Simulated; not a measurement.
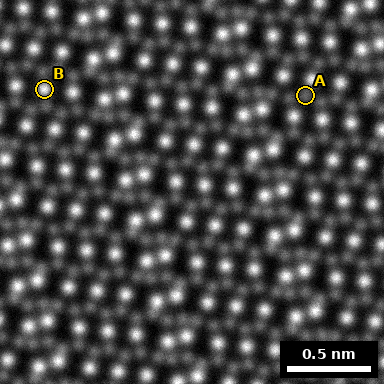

iDPC-like image of Ti₅O₉ (P-1, No. 2) along [1 -1 0]. Simulated as the projected potential of neutral atoms (B = 0.5 Å²) blurred by a 0.50 Å probe, the thin-sample limit of integrated differential phase contrast. Shot noise was added. Structure used: the geometry relaxed with DFT PBE, scalar-relativistic, plane waves, PAW.

```
Ti O
1.0
     5.61063    0.00000    0.00000
     2.30171    6.79204    0.00000
     2.18053    2.42104    7.89679
Ti O
10 18
Direct
  0.72208 0.32580 0.42468
  0.27792 0.67420 0.57532
  0.71906 0.82881 0.42176
  0.28094 0.17119 0.57824
  0.34630 0.65695 0.20523
  0.65370 0.34305 0.79477
  0.34546 0.15884 0.20450
  0.65454 0.84116 0.79550
  0.00000 0.00000 0.00000
  0.00000 0.50000 0.00000
  0.31274 0.46764 0.45870
  0.68726 0.53236 0.54130
  0.06910 0.19648 0.42110
  0.93090 0.80352 0.57890
  0.58559 0.13187 0.36686
  0.41441 0.86813 0.63314
  0.41012 0.84902 0.32263
  0.58988 0.15098 0.67737
  0.97911 0.80921 0.23901
  0.02089 0.19079 0.76099
  0.37338 0.85069 0.97842
  0.62662 0.14931 0.02158
  0.91586 0.80393 0.91909
  0.08414 0.19607 0.08091
  0.74041 0.53872 0.86169
  0.25959 0.46128 0.13831
  0.28436 0.48962 0.79661
  0.71564 0.51038 0.20339
```

Name the elements in each circled column.

Answer. A: O (1 O per 7.56 Å along the beam; about 45 % of the brightest peak). B: Ti (1 Ti per 7.56 Å along the beam; the brightest kind). Brightness is counted from the darkest point of the image.

Time and hardware: the PBE cell relaxation behind this (28 atoms in its input) took 37 min of wall time on 8 threads of Arm Neoverse V1, with a peak memory of 8.1 GiB. Command: `dft run input.yaml --threads 8 --pin off --max-ram 20480MiB --backend cpu --events-out ev --progress --plain --runs-dir out`. The host was shared, so the time is rough. The program was a development build.
